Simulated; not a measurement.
Given this structure:

```yaml
crystal:
  lattice:
    - [2.94500, 0.00000, 0.00000]
    - [0.00000, 2.94500, 0.00000]
    - [0.00000, 0.00000, 2.94500]
  atoms:
    - { symbol: Zn, position: [0.50000, 0.50000, 0.50000] }
    - { symbol: Cu, position: [0.00000, 0.00000, 0.00000] }
```

> Give a crystallographic description of this input.

The material is ZnCu. Space group Pm-3m (No. 221), lattice primitive cubic. In terms of structure types, this is caesium chloride (CsCl, B2) type. The cell has 2 atoms, namely 1 Zn, 1 Cu. Around each Zn lie eight Cu in a cubic arrangement at 2.55 Å. The coordination shell of Cu holds eight Zn in a cubic arrangement at 2.55 Å. The bonds build a three-dimensional framework.

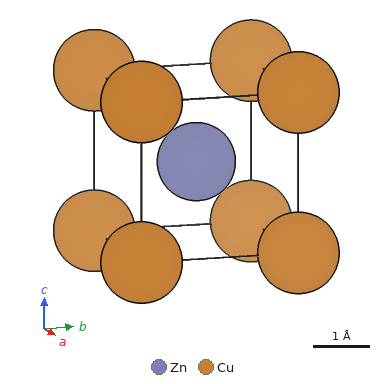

The image is a spheres-only drawing of a crystal, viewed slightly off an axis. The frame is the conventional unit cell; atoms at its boundary are shown with their periodic copies. Colours: zinc blue, copper orange.

Starting structure: a structure as deposited in the Crystallography Open Database. Earlier steps of the study may have refined or changed the cell and positions. It was run through an electronic-structure code as a DFT input.

Cost: the run behind this (2 atoms in its input) took 24 s of wall time on one thread (processor not recorded). The program was a development build.
